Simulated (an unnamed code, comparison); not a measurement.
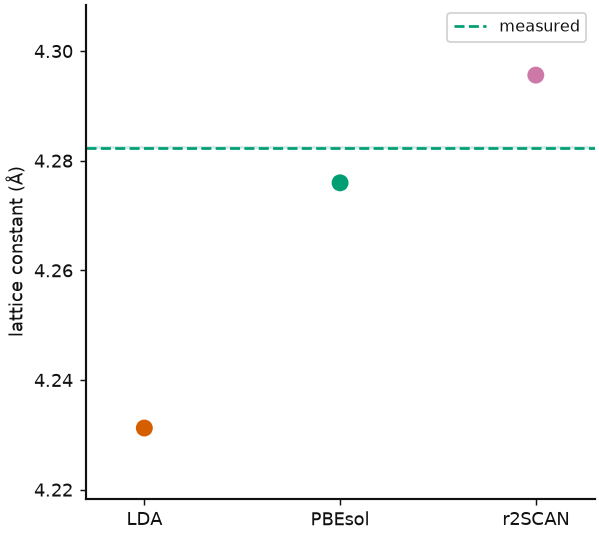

The picture above shows the lattice constant a (I4/mmm, standard setting) by several levels of theory beside the measured value for CaPd₂As₂, space group I4/mmm (No. 139).

Calculation (unnamed code): density functional and related methods for the ideal system with static nuclei, beside a published experiment.

The measurement: powder XRD, Rietveld; crushed flux-grown crystals.

Settings: LDA: 420 eV, k mesh 12×12×12, own relaxed cell; PBEsol: 420 eV, k mesh 12×12×12, own relaxed cell; r2SCAN: 500 eV, k mesh 12×12×12, own relaxed cell.

What is the measured value?

The measured value is 4.2824 ± 0.0002 Å.

Which level comes nearest, and how far is each from the measurement?

Nearest: PBEsol. From nearest to farthest: PBEsol 4.276 (−0.2 %); r2SCAN 4.296 (+0.3 %); LDA 4.231 (−1.2 %) (values in Å).

Caveats: about the measurement and the calculation: same lattice constant in the same I4/mmm setting; measured presumably near room temperature, computed with static nuclei.

Notes kept with the whole set of runs made for this paper; some concern runs or levels that aren't shown here:
- Plain PBE (with or without D3, U or spin-orbit coupling) is not among the levels shown.

Timing: 8 of the runs behind this (unnamed code; inputs of 5 atoms) needed 5.2 s to 39 min of wall time each (median 2.1 min), on 2 to 4 threads of various Arm Neoverse and Intel Xeon processors. For example: r2SCAN single point, 5.2 s on 4 threads; PBEsol elastic-constant run, 39 min on 2 threads. Each time covers all that its run computed. The hosts were shared with other jobs. The unnamed code was a development build.
